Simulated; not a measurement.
System: TiSi, space group Cmmm (No. 65).

Structure:
```
CELL_PARAMETERS angstrom
1.81618 -2.11762 0.00000
1.81618 2.11762 0.00000
0.00000 0.00000 3.80393
ATOMIC_POSITIONS crystal
Ti 0.50000 0.50000 0.00000
Si 0.00000 0.00000 0.50000
```

Computed with an electronic-structure code: biaxial strain in the xy plane and strain along z of a crystal, fractional coordinates fixed, by plane-wave density functional theory with PAW datasets, free energies less that of the undisturbed cell, pressure positive in compression. Level: LDA, no spin polarisation.

wave cutoff 420 eV; k mesh 18×18×12; occupations Gaussian; smearing width 0.15 eV; k shift (0, 0, 0) (mesh steps); start as given.

Describe the result: the map of the energy change and pressure over strain zz and strain xx = yy. The grid: strain zz −0.03, 0, 0.03 ; strain xx = yy −0.03, 0, 0.03.

At the origin a neighbouring grid point lies 21 meV/atom lower, so the given structure isn't at the minimum of this landscape. The energy change is least, −21 meV/atom, at strain zz of 0 and strain xx = yy of −0.03, and largest, 107 meV/atom, at strain zz of 0.03 and strain xx = yy of 0.03. Near the origin the softest direction lies along strain zz, turned by about 28° so that strain xx = yy takes the opposite sign; the curvature across the valley is 4.9 times that along it. The pressure is least, −16.66 GPa, at strain zz of 0.03 and strain xx = yy of 0.03, and largest, 5.65 GPa, at strain zz of −0.03 and strain xx = yy of −0.03.

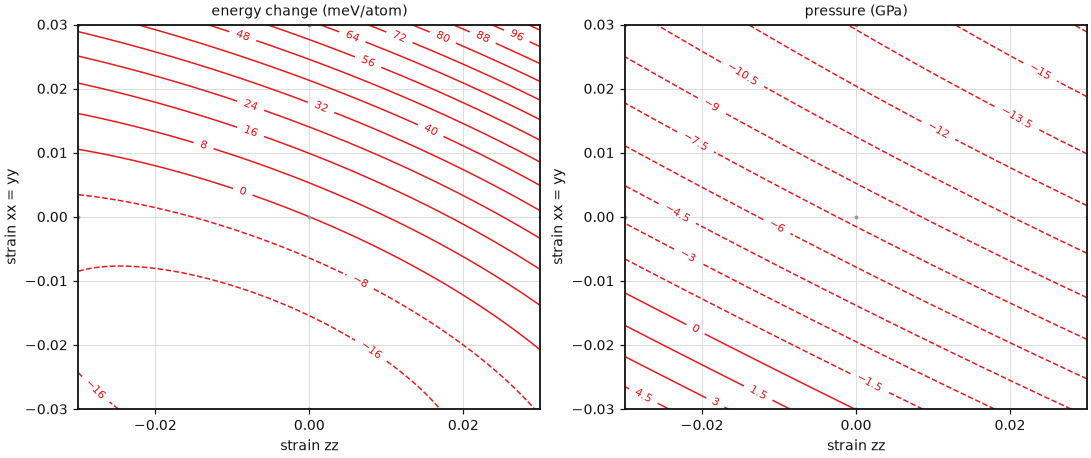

Note: reference crystal is not relaxed.

Cost: 9 of the runs behind this (LDA single point; inputs of 2 atoms) took 7.2 to 11 s of wall time each (median 7.8 s), on one thread (processor not recorded). The program was a development build.
